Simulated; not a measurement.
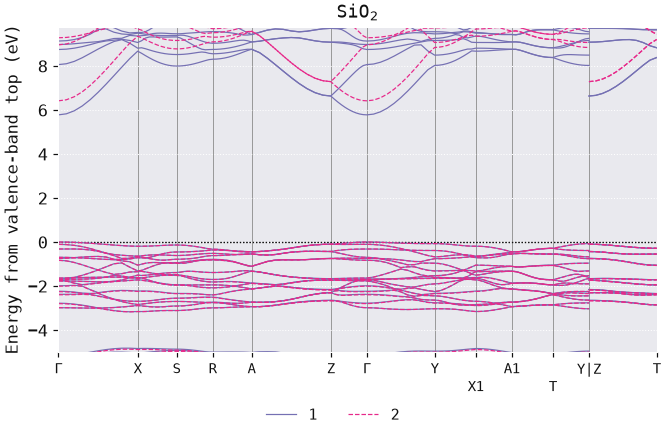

Band structures of SiO$_{2}$, space group Ama2, 12 atoms in the primitive cell (a = 8.28 Å, b = 5.06 Å, c = 5.06 Å, α = 121.21°, β = 90.00°, γ = 90.00°), by two methods on the same cell. Each is counted from its own valence-band top.

Question: Which curve is which? The methods: r2SCAN, PBEsol.

Answer: 1 is PBEsol; 2 is r2SCAN. PBEsol gives a gap of 5.78 eV along the path and r2SCAN gives a gap of 6.42 eV along the path.

Settings. PBEsol: built-in PAW, no spin polarisation, no spin-orbit coupling, 4×6×6 k mesh, 420 eV cutoff, Fermi-Dirac smearing of 0.05 eV. r2SCAN: built-in PAW, no spin polarisation, no spin-orbit coupling, 4×6×6 k mesh, 500 eV cutoff, Fermi-Dirac smearing of 0.05 eV.

In reduced coordinates of the cell that was run, X is (0, 0.329, 0.329), S is (0, 0, 0.5), R is (0.5, 0, 0.5), A is (0.5, 0.329, 0.329), Z is (0.5, 0, 0), Y is (0, −0.5, 0.5), X1 is (0, −0.329, 0.671), A1 is (0.5, −0.329, 0.671) and T is (0.5, −0.5, 0.5). Bands are joined in order of energy. The PAW data sets were made with another functional. LDA, GGA and most meta-GGA functionals understate gaps. The usual form of SiO2 is α-quartz.

Wall-clock times with 12 atoms in the input: PBEsol band structure, 38 s; r2SCAN band structure, 60 s. They ran on 4 threads of Arm Neoverse V1. Each time covers all that its run computed. The hosts were shared, so the times are rough. The program was a development build.
